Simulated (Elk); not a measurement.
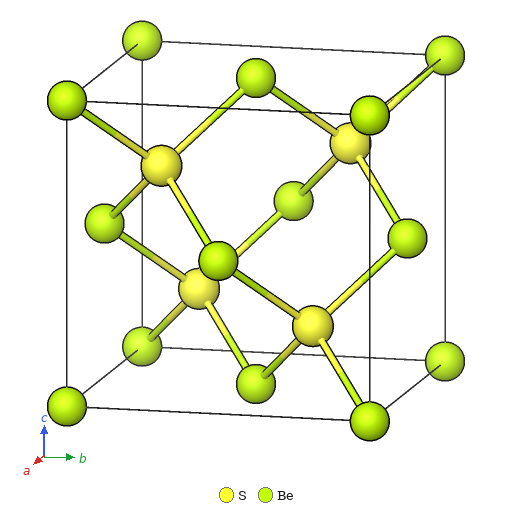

System: BeS, space group F-43m (No. 216). The picture shows the conventional cell.

Structure:
```yaml
crystal:
  lattice:
    - [0.00000, 2.42500, 2.42500]
    - [2.42500, 0.00000, 2.42500]
    - [2.42500, 2.42500, 0.00000]
  atoms:
    - { symbol: S, position: [0.75000, 0.75000, 0.75000] }
    - { symbol: Be, position: [0.00000, 0.00000, 0.00000] }
```

Computed with Elk 11.2.3 (patched build): all-electron LAPW DFT, no spin polarisation; energies at scaled volumes of the given cell, shape and fractions fixed, counted from the fit's minimum, third-order Birch-Murnaghan fit. Level: LDA.

k mesh 9×9×9; occupations Fermi–Dirac; smearing width 0.05 eV; potentials APW+lo converged; program settings rgkmax 10.

Describe the result: the energy against volume. The volume takes the values 13.40, 13.69, 13.98, 14.26, 14.55, 14.83, 15.12 Å³/atom.

A third-order Birch–Murnaghan fit gives V0 = 13.79 Å³/atom, B0 = 102 GPa and B′ = 3.8. The energy is 3.68 meV/atom at volume 13.40 Å³/atom and 34.81 meV/atom at 15.12 Å³/atom; the lowest computed point is at volume 13.69 Å³/atom (0.26 meV/atom), and no other minimum shows.

```csv
volume (Å³/atom),energy (meV/atom)
13.40,3.68
13.69,0.26
13.98,0.73
14.26,4.74
14.55,11.96
14.83,22.07
15.12,34.81
```

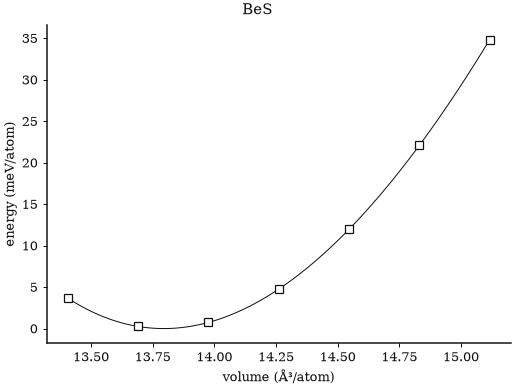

The LDA equation of state behind this (2 atoms in its input) needed 5.6 min of wall time on 4 threads of Intel Xeon 6975P-C (Granite Rapids). The command was `OMP_NUM_THREADS=4 elk`. The host was shared with other jobs, which can slow a run.
